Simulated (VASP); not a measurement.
System: La2O3, space group P-62m, 5 atoms in the cell; a = 6.267 Å, c = 3.300 Å (hexagonal axes). Starting point: LDA, VASP PAW LDA potentials, release 64 (La_GW, O_GW), no spin polarisation, no spin-orbit coupling, 2×2×4 k mesh, 500 eV cutoff, Gaussian smearing of 0.01 eV (VASP 6.6.1). Many-body step: G0W0 with GW iterations 1, cutoff of the response function 120 eV, frequency points 50 and empty bands 335.

In LDA the smallest gap over these k points is 1.37 eV, with direct gaps of 1.90 eV at Γ, 3.53 eV at M and 4.04 eV at A.

> What does G0W0 give?

Over the k points that were corrected, the smallest gap goes from 1.37 eV in LDA (A to Γ) to 2.64 eV in G0W0 (A to Γ), a change of +1.27 eV (+92 %). Counted from the valence top, the lowest empty level moves by +1.27 eV at Γ, +1.91 eV at M and +2.79 eV at A; over the 6 points that were corrected the shifts run from +1.27 to +3.22 eV: a spread of 1.95 eV on a mean of 2.19 eV, so one scissor shift doesn't describe this level. At A two empty levels change order: the one that is lowest in LDA moves by +3.88 eV. The top filled level also moves against the valence top, by −0.08 eV at (0.00, 0.00, 0.25). The quasiparticle weight (renormalisation factor) lies between 0.72 and 0.82 for the top filled and first empty levels.

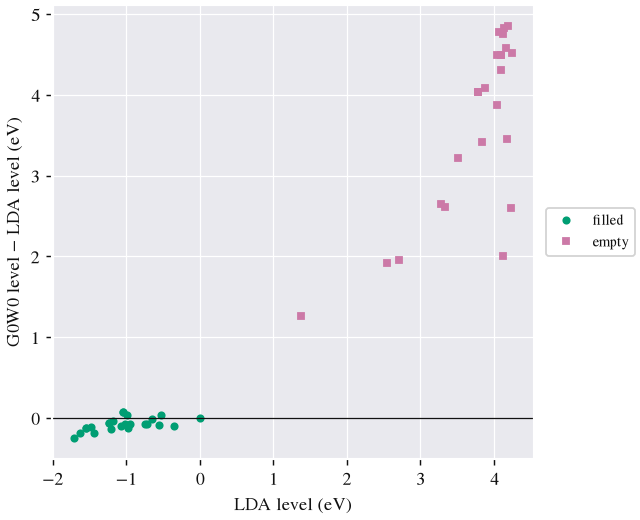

Change of each level from LDA to G0W0 against its LDA energy, both sets counted from their own valence top.

```
k point  LDA direct gap (eV)  G0W0 direct gap (eV)
      Γ                 1.90                  3.13
      M                 3.53                  5.40
      A                 4.04                  6.83
```

The k mesh is coarse (spacing up to 0.58 Å⁻¹), so the values aren't converged. Bands, screening cutoff and mesh are small and nothing is extrapolated, so the quasiparticle values aren't converged. Spin-orbit coupling is left out, which matters for La. The usual form of La2O3 is the A type (P-3m1).

Cost: the VASP run behind this (5 atoms in its input) needed 4.4 min on 4 MPI ranks of Intel Xeon Platinum 8488C (Sapphire Rapids). Launch command: `mpirun -np 4 vasp_std > vasp.out`. The host was shared, so the time is rough.
